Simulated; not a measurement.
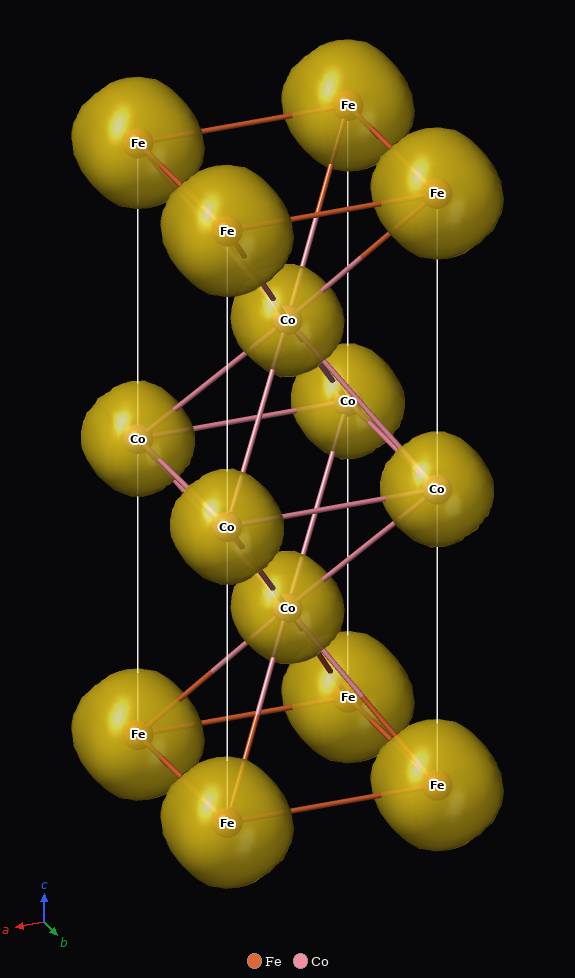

Figure. FeCo$_{3}$. Isosurface of the magnetisation density (up minus down) at +0.4 e/Å³ (yellow), seen at an oblique angle. Sticks mark near contacts.

Space group P4/mmm; a cell that goes back to a database of computed crystals (as listed there, or changed since), not necessarily the ambient phase; spin-polarised.

Computed with an electronic-structure code, DFT PBEsol, scalar-relativistic, plane waves, PAW.

In a PAW calculation such maps are meaningful between the atoms, not at the nuclei.

```cif
data_structure
_symmetry_space_group_name_H-M 'P 1'
_symmetry_Int_Tables_number 1
_cell_length_a 2.4591
_cell_length_b 2.4591
_cell_length_c 7.0254
_cell_angle_alpha 90.000
_cell_angle_beta 90.000
_cell_angle_gamma 90.000
_cell_volume 42.48
loop_
_atom_site_label
_atom_site_type_symbol
_atom_site_fract_x
_atom_site_fract_y
_atom_site_fract_z
_atom_site_occupancy
Fe1 Fe 0.00000 0.00000 0.00000 1
Co1 Co 0.50000 0.50000 0.74339 1
Co2 Co 0.00000 0.00000 0.50000 1
Co3 Co 0.50000 0.50000 0.25661 1
```

### Where is the spin, and how is it ordered?

The largest spin moments sit on Fe: +2.4 μB; Co: +1.7 μB (×3) in one cell of 4 atoms: parallel main moments (a ferromagnetic arrangement) in this solution. The cell of the calculation (4 atoms) carries 7.2 μB of net spin moment.

Timing: a run of the PBEsol cell relaxation behind this (4 atoms in its input) took 3.4 min of wall time on one thread of Intel Xeon 6975P-C (Granite Rapids), with a peak memory of 0.84 GiB. Command: `dft run input.yaml --threads 1 --pin off --max-ram 2560MiB --backend cpu --events-out ev --progress --plain --runs-dir out`. The host was shared with other jobs. The program was a development build.
